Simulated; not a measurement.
Take the following structure.

```yaml
crystal:
  lattice:
    - [3.65942, 0.00000, 0.00000]
    - [0.00000, 3.94458, 0.00000]
    - [0.00000, 0.00000, 4.83600]
  atoms:
    - { symbol: Sn, position: [0.50000, 0.00000, 0.76150] }
    - { symbol: Sn, position: [0.00000, 0.50000, 0.23850] }
    - { symbol: O, position: [0.00000, 0.00000, 0.00000] }
    - { symbol: O, position: [0.50000, 0.50000, 0.00000] }
```

What crystal do these data define?

Its composition is SnO. It is primitive orthorhombic, space group Pmmn (No. 59). With Z = 2, the cell contains 2 Sn, 2 O. Sn is surrounded by four O at 2.16 to 2.28 Å. The coordination shell of O holds four Sn in a distorted tetrahedral arrangement at 2.16 to 2.28 Å. The contacts within bonding distance build SnO layers parallel to (001).

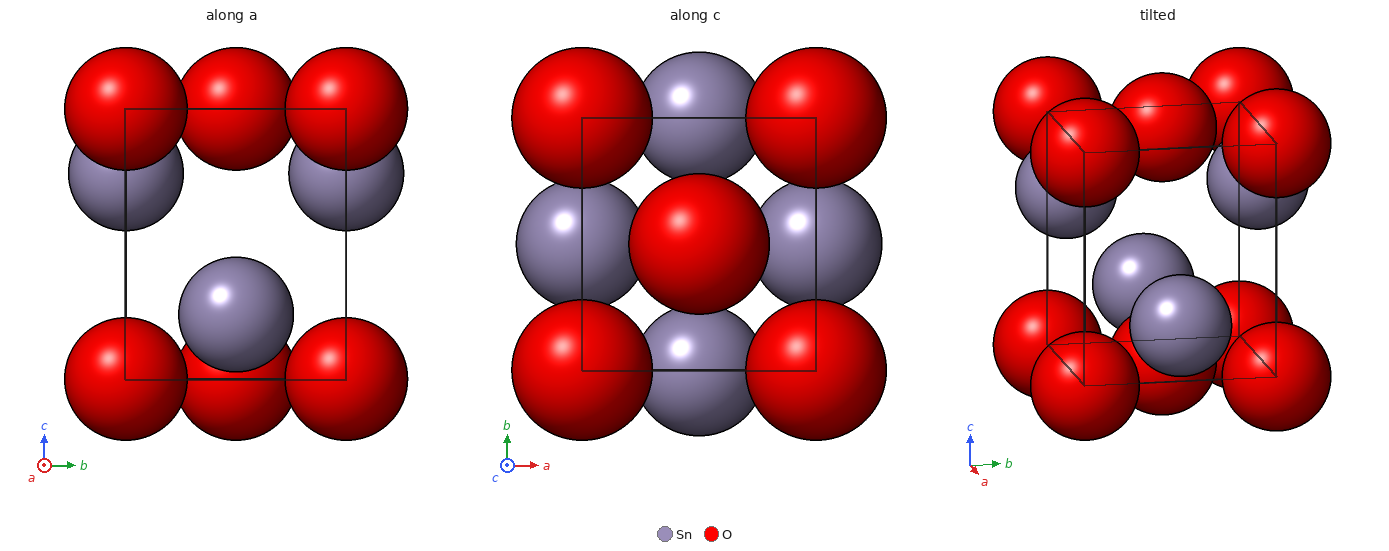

The figure gives a space-filling picture of the atoms, viewed along the a axis, along the c axis and slightly off an axis. One conventional unit cell is framed, with atoms on its boundary repeated. Colours: tin purple, oxygen red.

Source of the structure: a structure as deposited in the Crystallography Open Database. The cell was then strained or its atoms displaced on purpose. It went into a calculation with the program.

Timing: the r2SCAN single point behind this (4 atoms in its input) took 16 s on one thread of Intel Xeon 6975P-C (Granite Rapids), with a peak memory of 0.69 GiB. Launch command: `dft run input.yaml --threads 1 --pin off --max-ram 2560MiB --backend cpu --events-out ev --progress --plain --runs-dir out`. The host was shared, and the program was a development build.
